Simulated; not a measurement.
```xyz
5
Lattice="4.0986 0.0000 0.0000 -2.0493 3.5495 0.0000 0.0000 0.0000 4.9821" Properties=species:S:1:pos:R:3 pbc="T T T"
Al    0.0000    0.0000    0.0000
Al    0.0000    2.3663    1.7513
Al    2.0493    1.1831    3.2308
Cu    0.0000    2.3663    4.1964
Cu    2.0493    1.1831    0.7857
```

Space group P-3m1; a cell that goes back to a database of computed crystals (as listed there, or changed since), not necessarily the ambient phase; computed without spin polarisation.

Theory: DFT PBEsol, scalar-relativistic, plane waves, PAW.

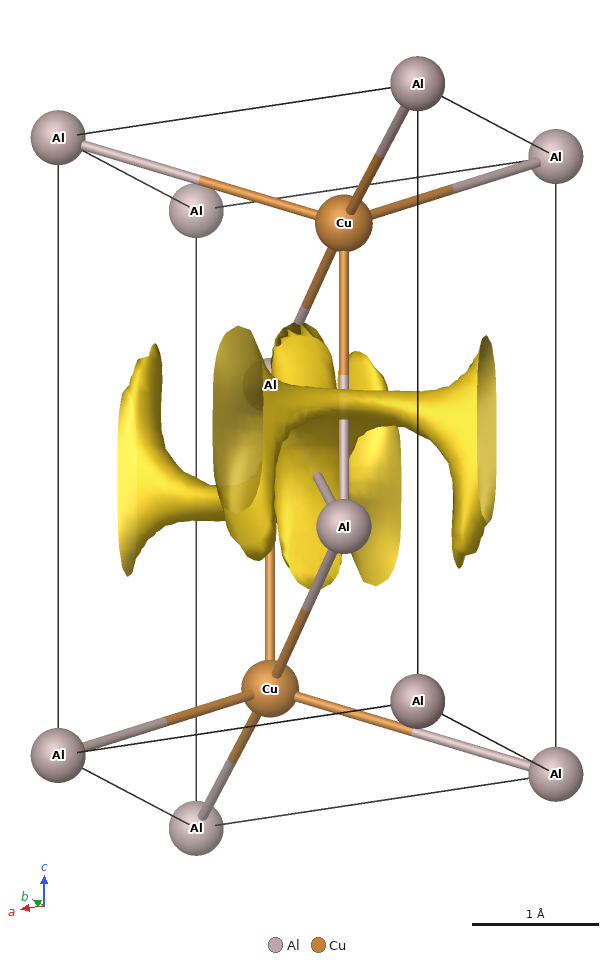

Al₃Cu₂. Isosurface of the electron localisation function at 0.65 (yellow), seen at an oblique angle. Only the valence region is drawn (cores and ρ < 0.01 e/Å³ removed). Sticks mark near contacts.

Core electrons are frozen (PAW), and the valence fields are smoothed inside the atomic spheres.

### Describe the localisation domains.

At this value the surface marks out sheets that run through the cell in two directions, counted in one cell of 5 atoms. Regions shared between cells count once. Along the contacts the grid gives the following. Al–Cu (2.45 Å): the ELF peaks at about 0.70 between the atoms. Al–Al (2.79 Å): the ELF peaks at about 0.70 between the atoms.

Time and hardware: a run of the PBEsol single point behind this (5 atoms in its input) took 7.8 s (wall time) on one thread of AMD EPYC 9R45 (Zen 5), with a peak memory of 0.56 GiB. Launch command: `dft run input.yaml --threads 1 --pin off --max-ram 2560MiB --backend cpu --events-out ev --progress --plain --runs-dir out`. The host was shared, so the time is rough. The program was a development build.
